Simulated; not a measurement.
# Calculations on MgO

## 1. Relaxation

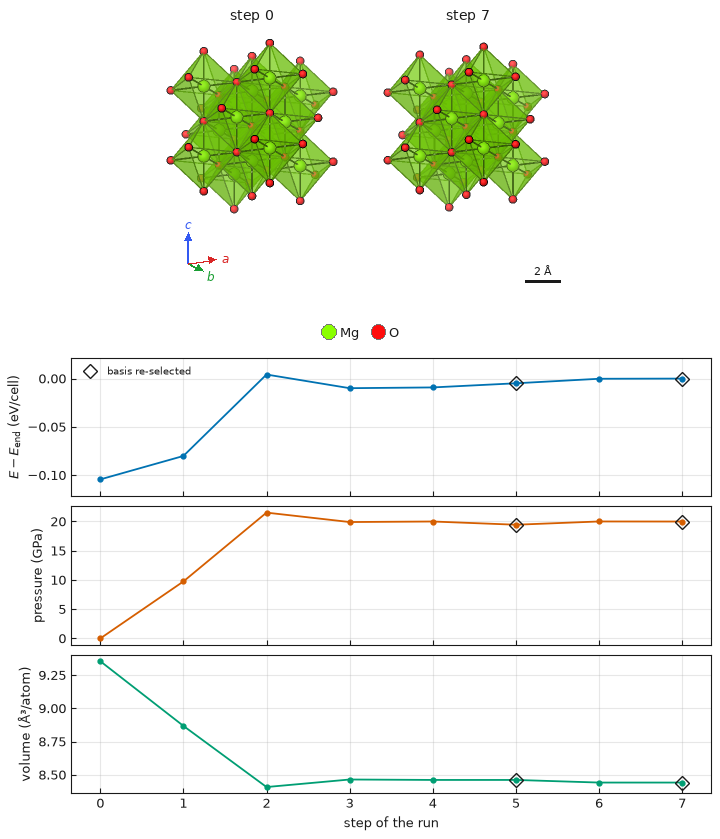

First and last geometry of a relaxation of crystalline MgO (set up in Fm-3m), with the history of the run. Style: polyhedral. Shown: the conventional cell (4 times the calculation's cell), from a free direction. Lengths and directions refer to the drawn axes.

Case: relaxed at 20 GPa.

Method: DFT PBEsol, scalar-relativistic, plane waves, PAW. Set-up: plane-wave cutoff 420 eV; k-point mesh 10 × 10 × 10; occupations fixed; target pressure 20 GPa; no spin polarisation; cell and atoms relaxed; force threshold 0.001 eV/Å; at most 60 steps.

Read the history and describe the run.

It converged. The energy rises by 0.104 eV per cell of the calculation in 5 accepted moves (7 points after the start). With the target pressure of 20 GPa, the enthalpy E + pV changes by −0.124 eV per cell of the calculation. All forces vanish by symmetry, so only the cell relaxes. The pressure goes from −0.01 to 19.99 GPa. At 2 points the geometry stayed and the basis and grid were re-selected for the new cell (energy shift of 4.3 meV per cell of the calculation at most each time). No atom moves by more than 0.005 Å relative to the cell. The volume changes by −9.8 %, with a = b = c 4.214 → 4.072 Å (−3.4 %). Near-neighbour distances that change, for instance: Mg–O 2.107 → 2.036 Å. The space group stays Fm-3m (No. 225). Cost: 5.3 s on 1 thread of Arm Neoverse V2, on a shared host, peak memory 0.27 GiB.

## 2. Relaxation

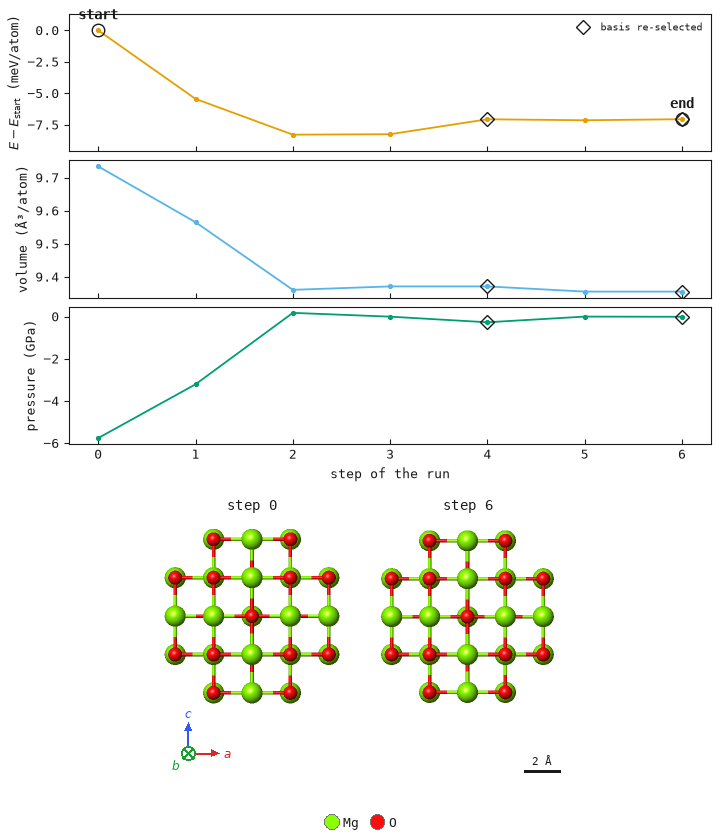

First and last geometry of a relaxation of a crystal of MgO (set up in Fm-3m), with the history of the run. A ball-and-stick model of the conventional cell (4 times the calculation's cell), seen along the b axis. Lengths and directions refer to the drawn axes.

All numbers below come from DFT PBEsol, scalar-relativistic, plane waves, PAW.

Input
```yaml
crystal:
  lattice:
    - [0.0, 2.13515, 2.13515]
    - [2.13515, 0.0, 2.13515]
    - [2.13515, 2.13515, 0.0]
  atoms:
    - { symbol: Mg, position: [0.0, 0.0, 0.0] }
    - { symbol: O, position: [0.5, 0.5, 0.5] }
basis:
  ecutwfc: 420
kpoints:
  mp_grid: { grid: [10, 10, 10] }
hamiltonian:
  xc: pbesol
scf:
  occupations: { method: gaussian, width: 0.02 }
output:
  forces: true
  stress: true
  eigenvalues: true
  write_density: true
  write_potential: true
  elf: true
  volumetric_format: npy
relax:
  adjacent_minimum: "off"
  f_tol: 0.005
  max_steps: 80
  cell: { stress_tol: 0.05 }
```

Launched with:
```bash
dft run input.yaml --threads 1 --pin off --max-ram 3072MiB --backend cpu --events-out ev --progress --plain --runs-dir out
```

What do the curves and the structures tell?

Answer. It converged. The atoms keep their places relative to the cell (all moves are under 0.005 Å). The drawn cell changes as follows: a = b = c 4.270 → 4.214 Å (−1.3 %); the volume changes by −3.9 %. Among the contacts that change: Mg1–O2 2.135 → 2.107 Å. The space group stays Fm-3m (No. 225). After 4 accepted moves (6 points after the start) the energy has fallen by 7.1 meV per atom. All forces vanish by symmetry, so only the cell relaxes. The pressure goes from −5.76 to −0.01 GPa. At 2 points the geometry stayed and the basis and grid were re-selected for the new cell (energy shift of 1.2 meV per atom at most each time). The run took 5.5 s on 1 thread of Arm Neoverse V2, on a shared host, peak memory 0.27 GiB.

```tsv
step	E − E(0), meV/atom	pressure, GPa	volume, Å³/atom	note
0	0.00	-5.76	9.734	
1	-5.44	-3.21	9.565	
2	-8.29	0.17	9.361	
3	-8.25	0.00	9.371	
4	-7.06	-0.27	9.371	same geometry, new basis
5	-7.14	0.00	9.355	
6	-7.06	-0.01	9.355	same geometry, new basis
```

## 3. Scan

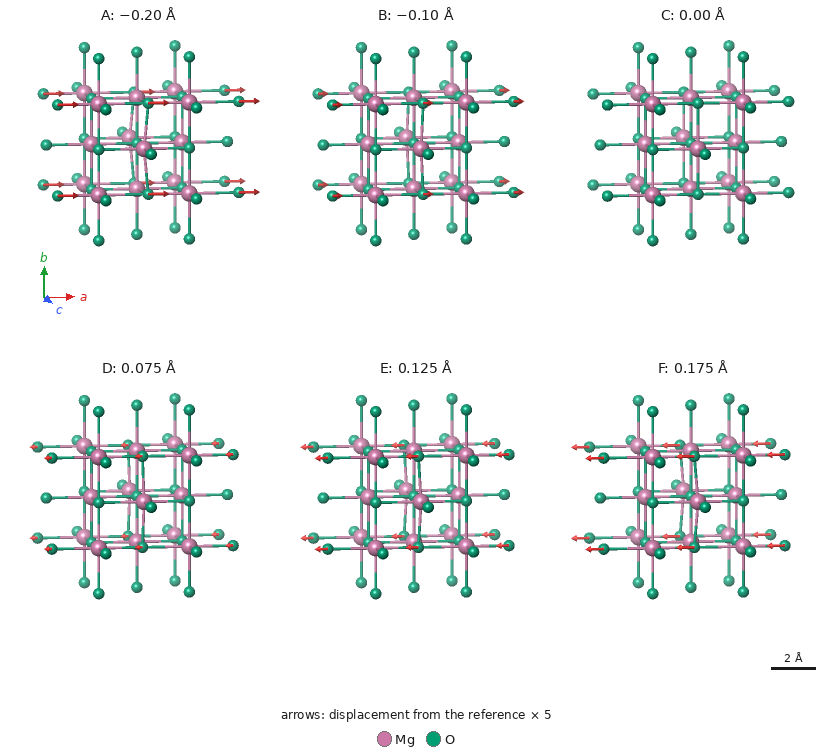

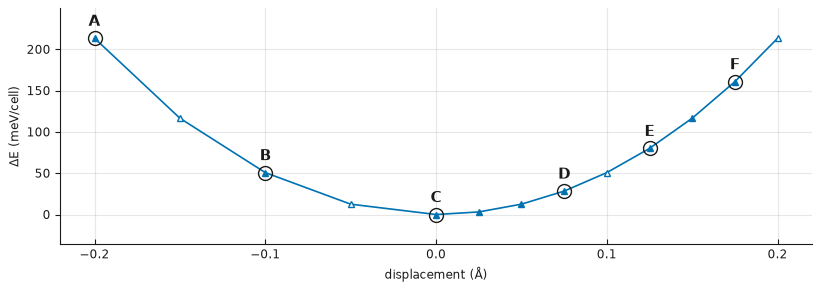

A scan of crystalline MgO (Fm-3m): an O atom (one in each cell of 8 atoms) is moved towards the nearest copy of atom 1 (Mg) at 2.127 Å, all else fixed. The lettered frames are marked on the plot. Hollow markers are points alike by symmetry, not computed again. The picture is a ball-and-stick view of the cell of the calculation, seen along the c axis, with a slight tilt. Red arrows: displacements from the reference.

All numbers below come from DFT PBE, scalar-relativistic, plane waves, PAW. Set-up: plane-wave cutoff 420 eV; k-point mesh 6 × 6 × 6; occupations gaussian; smearing width 0.05 eV; no spin polarisation. Energies (free energies at the smearing named) are counted from the relaxed crystal.

### Describe the profile.

The lowest computed point lies at the displacement 0.00 Å (0.0 meV/cell). The end points stand at 213.4 meV/cell (−0.20 Å) and 213.4 meV/cell (0.20 Å). A fit over the points gives a curvature at zero of about 10 eV/Å². The well is symmetric. At the highest point the shortest interatomic distance is 1.93 Å, against 2.13 Å in the reference. The distortion takes the space group from Fm-3m to P4mm.

The computed points:

| displacement (Å) | ΔE (meV/cell) |
| --- | --- |
| −0.200 | 213.4 |
| −0.150 | 116.6 |
| −0.100 | 50.7 |
| −0.050 | 12.5 |
| 0.000 | 0.0 |
| 0.025 | 3.1 |
| 0.050 | 12.5 |
| 0.075 | 28.3 |
| 0.100 | 50.7 |
| 0.125 | 80.0 |
| 0.150 | 116.6 |
| 0.175 | 160.9 |
| 0.200 | 213.4 |

Points that are alike by symmetry were computed once.

## 4. Scan

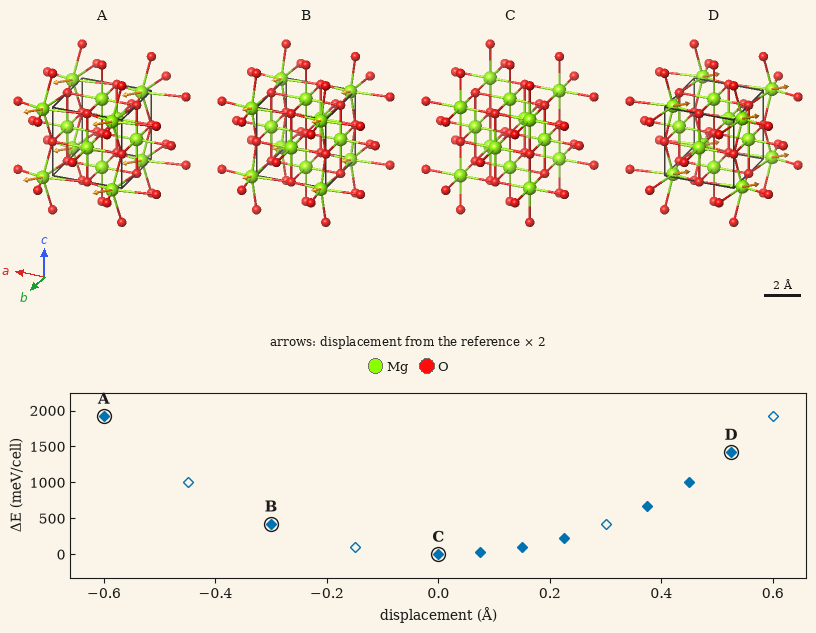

Energy scan for solid MgO (Fm-3m), in which a Mg atom (one in each cell of 8 atoms) is moved towards the nearest copy of atom 2 (Mg) at 3.008 Å, all else fixed. The lettered frames are marked on the plot. Hollow markers are points alike by symmetry, not computed again. A ball-and-stick model of the cell of the calculation, seen from a free direction. Orange arrows: displacements from the reference.

Method: DFT PBE, scalar-relativistic, plane waves, PAW. Set-up: plane-wave cutoff 420 eV; k-point mesh 6 × 6 × 6; occupations gaussian; smearing width 0.05 eV; no spin polarisation. Energies (free energies at the smearing named) are counted from the relaxed crystal.

Q: Describe the profile.

A: Of the computed points the lowest is at the displacement 0.00 Å, 0 meV/cell. At the ends of the scan the energy is 1921 meV/cell (−0.60 Å) and 1921 meV/cell (0.60 Å). A fit over the points gives a curvature at zero of about 9 eV/Å². The well is symmetric. At the highest point the shortest interatomic distance is 1.75 Å, against 2.13 Å in the reference. The distortion takes the space group from Fm-3m to Amm2.

The computed points:

| displacement (Å) | ΔE (meV/cell) |
| --- | --- |
| −0.600 | 1921 |
| −0.450 | 1008 |
| −0.300 | 422 |
| −0.150 | 101 |
| 0.000 | 0 |
| 0.075 | 25 |
| 0.150 | 101 |
| 0.225 | 232 |
| 0.300 | 422 |
| 0.375 | 678 |
| 0.450 | 1008 |
| 0.525 | 1420 |
| 0.600 | 1921 |

Points that are alike by symmetry were computed once.
